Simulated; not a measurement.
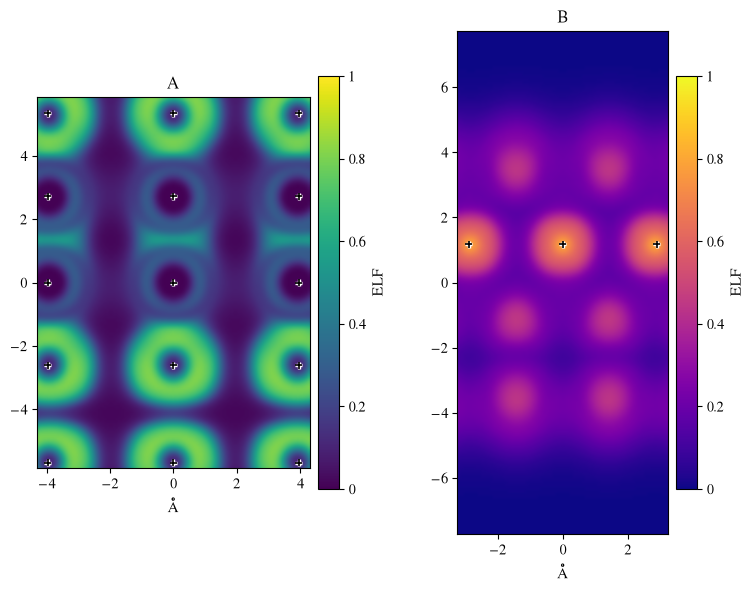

The electron localisation function of 2 systems, each on a plane through atoms (crosses mark nuclei in the plane).

Level of theory: DFT PBE+D3(BJ), scalar-relativistic, plane waves, PAW.

System 1: Au (slab), the (100) plane of the calculation cell, a cut from vacuum to vacuum. 

System 2: InSe, the (010) plane of the standardised cell. Space group Immm; computed pressure about 10 GPa in this cell.

```
In Se
1.0
     0.00000    3.95950    0.00000
    -1.46379    0.00000    3.69539
    10.24060    0.00000    4.06262
In Se
4 4
Cartesian
  3.1256 1.9797 3.3780
  8.9778 0.0000 3.5617
  1.2618 0.0000 0.5034
  5.6502 1.9797 4.3824
  0.6926 1.9797 2.4144
  6.5448 0.0000 2.5980
  3.6948 0.0000 1.4670
  8.0832 1.9797 5.3460
```

Which map belongs to which system?

Panel A is system 2, InSe: the plane holds In and Se. In–Se (2.62 Å): the ELF is about 0.50 at the midpoint. Panel B is system 1, Au: the plane holds Au. Au–Au (2.88 Å): the ELF is about 0.20 at the midpoint: no localised pair shows between them.

Wall time of the runs with 4 atoms in the input: PBE+D3(BJ) single point, 4.9 s on 8 threads; PBE+D3(BJ) cell relaxation, 2.6 min on 4 threads. They ran on Arm Neoverse V1. The times give a sense of scale, and aren't a controlled comparison. The hosts were shared, and the program was a development build.
